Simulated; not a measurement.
# Band-structure calculation, with input and output: AlNi

- system: AlNi (Pm-3m, 2 atoms in the cell)
- method: DFT PBE, scalar-relativistic, plane waves, PAW, no spin polarisation

The structure derives from an entry of the Crystallography Open Database. Figures and captions count atoms from 1; the log counts them from 0 in places.

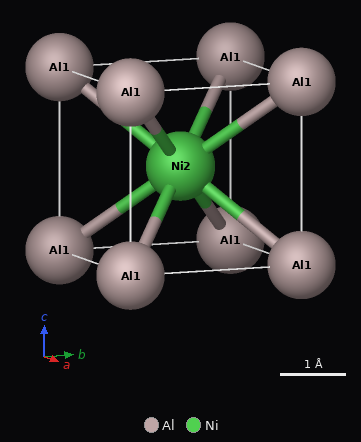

**Figure 1.** The structure as given in the input (ball-and-stick view of the cell of the calculation, seen slightly off an axis; atoms are numbered from 1 in the order of the input). Near neighbours in the crystal (not all of them lie inside the picture): Al has 8 Ni at 2.51 Å; Ni has 8 Al at 2.51 Å.

Results in brief:

| quantity | value |
| --- | --- |
| outcome | converged |
| space group (tolerance 0.01 Å) | Pm-3m (221) |
| electrons treated | 21 |
| free energy | −6378.5315 eV |
| Fermi energy | 13.743 eV |
| gap on the k-point mesh | none (metallic) |
| pressure | 0.02 GPa |
| largest force (length of the vector) | under 0.001 eV/Å |
| hardware | 1 thread of Intel Xeon @ 2.50GHz (Skylake/Cascade Lake), 189 GiB of memory available, shared host |
| wall time | 54 s |
| peak memory | 0.36 GiB |

The run has no spin polarisation, so a magnetic state may lie lower.

Input:
```yaml
crystal:
  lattice:
    - [2.8930835326, 0.0, 0.0]
    - [0.0, 2.8930835326, 0.0]
    - [0.0, 0.0, 2.8930835326]
  atoms:
    - { symbol: Al, position: [0.0, 0.0, 0.0] }
    - { symbol: Ni, position: [0.5, 0.5, 0.5] }
basis:
  ecutwfc: 420
kpoints:
  mp_grid: { grid: [14, 14, 14] }
  band_path:
    path:
      - [[0.0, 0.0, 0.0], [0.0, 0.5, 0.0], [0.5, 0.5, 0.0], [0.0, 0.0, 0.0], [0.5, 0.5, 0.5], [0.0, 0.5, 0.0]]
      - [[0.5, 0.5, 0.5], [0.5, 0.5, 0.0]]
    npoints: 14
hamiltonian:
  xc: pbe
scf:
  occupations: { method: gaussian, width: 0.1 }
  n_extra_bands: 6
output:
  forces: true
  stress: true
  eigenvalues: true
  populations: true
  dos: { projected: true, de: 0.02, nscf_kmesh: { grid: [21, 21, 21] } }
  bader: true
  write_density: true
  write_potential: true
  elf: true
  volumetric_format: npy
```

Launched with:
```bash
dft run input.yaml --threads 1 --pin off --max-ram 2560MiB --backend cpu --events-out ev --progress --plain --runs-dir out
```

The program's output:
```
scf.n_extra_bands = 6 over 11 filled bands (N_el = 21.0): the run solves 17 bands
Engine: dft, x86_64-unknown-linux-gnu
Pseudopotentials: kind: paw
Pseudopotential: Al, paw, valence charge 3, recommended cutoff 420 eV (normal), Al.paw
Pseudopotential: Ni, paw, valence charge 18, recommended cutoff 420 eV (normal), Ni.paw
Functional definition: PBE
  parameter kappa = 0.804
  parameter beta = 0.06672455060314922
  exchange = pbe_x(kappa = kappa, mu = beta*pi^2/3)
  correlation = pbe_c(beta = beta)
Crystal: 2 atoms, lattice volume = 24.215 Å³
Basis set: ecut = 420 eV, 461 PW (Γ), exchange–correlation on 40×40×40 points (8 copies of the dense FFT grid, shifted against one another)
Bands: 17, of which v1, the nominal top of the filled ones, is band 11 counted from 1 (10 counted from 0)
Symmetry: 48 space group operations
Space group: Pm-3m (ITA 221), of the structure as read, at distance tolerance 2.9e-5 Å
k-points: 120 of 2744
Non-local potential: Al, projectors of the file, l = 0: 2, l = 1: 2, l = 2: 1
Non-local potential: Ni, projectors of the file, l = 0: 3, l = 1: 2, l = 2: 3, l = 3: 1
PAW form: soft (Blöchl's): semilocal exchange-correlation on the pseudo side does not see the compensation charge
PAW one-centre angular grid: Al, 110 points (default); XC on 64 Gauss nodes
PAW one-centre angular grid: Ni, 590 points (default); XC on 64 Gauss nodes
Initial density: superposition of atomic densities (neutral atoms: chi_scale 0, normalization atom), corrected by the library's trained network
Initial wavefunctions: pseudopotential atomic-orbital guess
Functional: x = pbe(κ = 0.804, μ = 0.2195149727645171), c = pbe(β = 0.06672455060314922)
SCF iter   1: F=—  HF=-6378.531323 eV  |F-HF|=—  |Δ(HF+E_count)|=         —  Δρ=1.63e-3  dr2=3.72e-4  ethr=1.77e-3  ⟨swp⟩=5.0  Hψ=9224  notcnv=0  defer=10
preconditioner: auto → none  [metal: Δε(μ)=0.043 eV  Ē_g=11.810 eV  σ=0.100 eV  W_gap=0.24  n_scr=6 (ndim 8)  ℏωp=27.2 eV  f_vac=0.000  D(μ)=1.04/eV (n_scr^D=6)  sad-step TF]
SCF iter   2: F=—  HF=-6378.531385 eV  |F-HF|=—  |Δ(HF+E_count)|=   6.24e-5  Δρ=9.51e-4  dr2=1.54e-4  ethr=1.77e-6  ⟨swp⟩=2.1  Hψ=4106  notcnv=0  defer=16
SCF iter   3: F=—  HF=-6378.531402 eV  |F-HF|=—  |Δ(HF+E_count)|=   1.67e-5  Δρ=4.74e-5  dr2=3.47e-7  ethr=7.33e-7  ⟨swp⟩=1.0  Hψ=1872  notcnv=0  defer=16
SCF iter   4: F=—  HF=-6378.531463 eV  |F-HF|=—  |Δ(HF+E_count)|=   6.13e-5  Δρ=1.20e-5  dr2=1.31e-8  ethr=1.65e-9  ⟨swp⟩=2.0  Hψ=2664  notcnv=0  defer=16
iter 5 did not close the SCF: its close was put off for the readings that it lacked (scf_convergence_deferred on its scf_iter line)
SCF iter   5: F=-6378.531463 eV  HF=-6378.531463 eV  |F-HF|=1.38e-10  |Δ(HF+E_count)|=   8.01e-9  Δρ=1.40e-6  dr2=1.58e-10  ethr=6.23e-11  ⟨swp⟩=1.9  Hψ=2279  notcnv=0  defer=16
SCF iter   6: F=-6378.531463 eV  HF=-6378.531463 eV  |F-HF|=4.55e-12  |Δ(HF+E_count)|=  1.38e-10  Δρ=1.68e-7  dr2=5.92e-12  ethr=1.00e-12  ⟨swp⟩=7.2  Hψ=10140  notcnv=0
SCF 1 converged in 6 iterations: F = -6378.531463 eV  dr2 = 5.92e-12
  greatest PAW one-centre occupation: 1.001 electrons in one spin orbital (limit 2), on the Ni atom at site 1 (counted from 0), in its partial waves of l = 1
NSCF: frozen V_eff on 86 k-points
NSCF: frozen V_eff on 286 k-points
SCF converged after 6 iterations
Free energy (F): -6378.531463 eV
Harris-Foulkes:  -6378.531463 eV  (|F-HF|=4.55e-12)
Internal energy: -6378.526295 eV  (E = F + TS)
E sigma→0 (E₀):  -6378.528879 eV
Entropy (-TS):   -0.005168 eV (-2.584 meV/atom)
Fermi energy:    13.743431 eV
--- Per-component energies (eV) ---
  E_band       = -339.964309
  E_kinetic    = 310.575688
  E_local      = -4464.265965  (includes V_loc(G=0)·N_el)
  E_nonlocal   = 647.759963
  E_hartree    = 1920.723620
  E_xc         = -126.072764
  E_vxc        = -140.357428  (∫ρ·V_xc dr)
  E_paw        = -2100.398863  (= ΣΔE_a)
  E_vpaw       = -535.124477  (= ΣTr[D̂ρ^β])
  E_aug_tail   = 0.000486  (compensation charges beyond the density's cutoff)
  E_ewald      = -2566.848462
  E_smearing   = -0.005168  (= −TS)
  E_closure    = -0.000000  (closes the sum)
  Σ components = -6378.531463   (vs F -6378.531463, Δ=0.00e0)
--- Forces (eV/Å), atoms counted from 1 ---
  atom   1  Al    -0.00000000     0.00000000    -0.00000000
  atom   2  Ni     0.00000000     0.00000000     0.00000000
  max |Σ_I F_I| component: 2.43e-29 eV/Å
--- Stress (GPa, compression-positive) ---
        0.020653       0.000000       0.000000
        0.000000       0.020653       0.000000
        0.000000       0.000000       0.020653
  P = ⅓ Tr σ = 0.0207 GPa (0.207 kbar)
--- Band table (eV; the first three rows and the last of 120) ---
  k-point 0: bands = ["-89.5104", "-49.9123", "-49.9123", "-49.9123", "2.6995", "10.5965", "10.5965", "12.2659", "12.2659", "12.2659", "19.1972", "19.1972", "19.1972", "21.8166", "21.8166", "27.2556", "34.2823"]
  k-point 1: bands = ["-89.5103", "-49.9133", "-49.9122", "-49.9122", "2.7927", "10.5889", "10.6184", "12.2253", "12.2253", "12.2702", "18.2304", "19.3204", "19.3204", "21.8224", "22.6826", "27.5888", "33.2897"]
  k-point 2: bands = ["-89.5101", "-49.9163", "-49.9120", "-49.9120", "3.0709", "10.5415", "10.6805", "12.1157", "12.1157", "12.2823", "16.6472", "19.6784", "19.6784", "21.8392", "23.9137", "28.6527", "31.6121"]
  k-point 119: bands = ["-89.5065", "-49.9300", "-49.9300", "-49.9300", "9.7279", "9.7279", "9.7279", "12.8174", "12.8174", "15.7434", "15.7434", "15.7434", "17.3452", "18.1745", "18.1745", "18.1745", "21.2960"]
--- Löwdin populations: 2 sites ---
  site symbol       q [e]
     0     Al      3.3018
     1     Ni     17.5173
  spilling = 0.008618 (of n_electrons = 21.000000)
--- Bader charges: 2 sites ---
  site symbol  charge [e]  shift [e]
     0     Al      1.6670     0.0002
     1     Ni     -1.6670     0.0002
  estimated error of the sums over rays = 3.6e-4 e
```

File bader_charges.tsv:
```
# site	symbol	x_ang	y_ang	z_ang	partial_charge_e	electrons	volume_ang3	relative_density_drop	shared_charge_e	partial_wave_shift_e
# quadrature_error_electrons = 3.6e-4
0	Al	0.0000	0.0000	0.0000	1.66702	11.33298	6.71	-	1.66702	0.00015
1	Ni	1.4465	1.4465	1.4465	-1.66702	29.66702	17.50	-	-1.66702	0.00015
```

File populations.tsv:
```
# site	symbol	l	j	q
# orbitals = lowdin
# n_electrons = 21.000000
# spilling = 0.008618
0	Al	0_3S	-	0.902306
0	Al	1_3P	-	2.399444
1	Ni	0_3S	-	1.981364
1	Ni	0_4S	-	0.522397
1	Ni	1_3P	-	5.992934
1	Ni	2_3D	-	9.020567
```

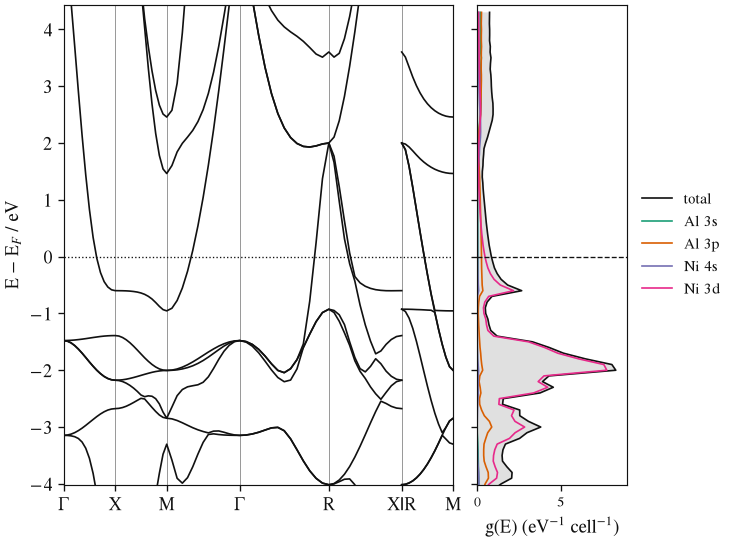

**Figure 2.** Band structure along Γ–X–M–Γ–R–X|R–M and density of states (projected on Löwdin-orthogonalised atomic shells), with energies from the Fermi level. Bands cross the Fermi level: a metal at this level of theory.

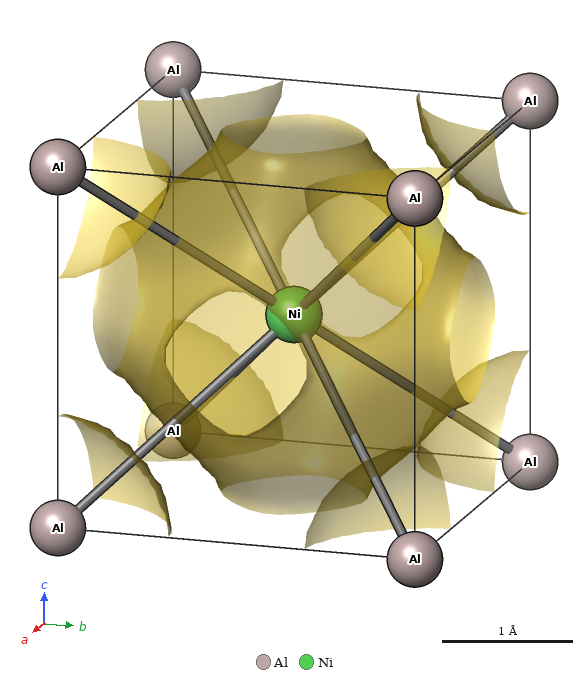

**Figure 3.** Isosurface of the ELF at 0.4 (yellow), seen slightly off an axis. Only the valence region is drawn (cores and ρ < 0.01 e/Å³ removed). Sticks mark near contacts. The outline is the cell set on symmetry axes. The ELF exceeds this value in one network that runs through the whole crystal, counted in one cell of 2 atoms.  Values along some short contacts: Al–Ni (2.51 Å): the ELF is about 0.40 at the midpoint; no localised pair between them. The plotted fields are those of the smooth pseudo-waves, so they aren't physical inside the PAW spheres.

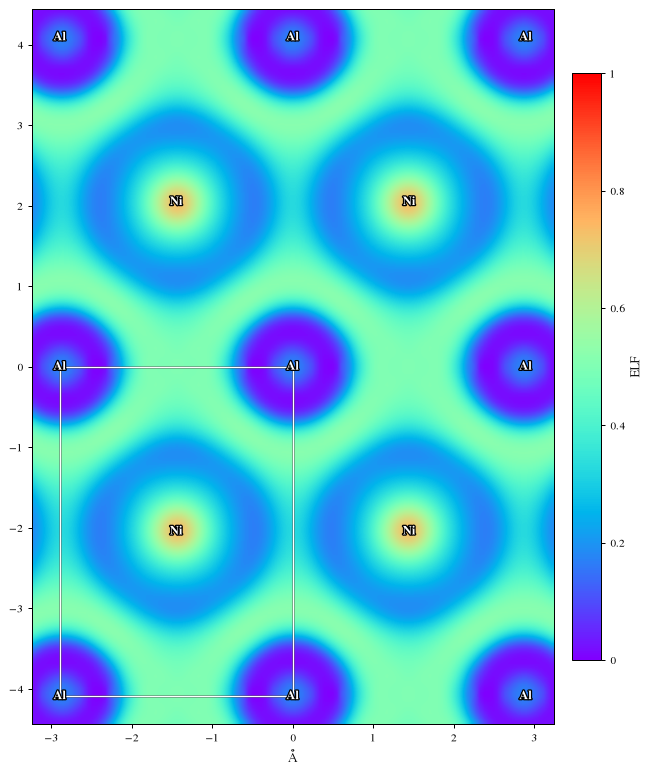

**Figure 4.** ELF on the (11̄0) plane of the conventional cell. Al–Ni (2.51 Å): the ELF is about 0.40 at the midpoint (no localised pair between them). The strong features right at Ni lie inside the PAW spheres (semicore, d or f shells) and say nothing about bonding.

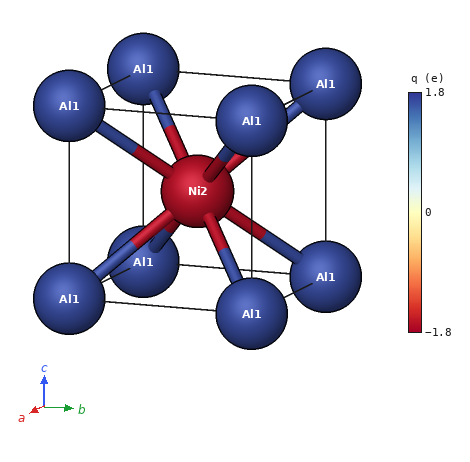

**Figure 5.** Bader charges, as the colour of each atom (ball-and-stick view of the cell of the calculation, seen slightly off an axis; atoms are numbered from 1 in the order of the input). By element: Al +1.67 and Ni −1.67 e.
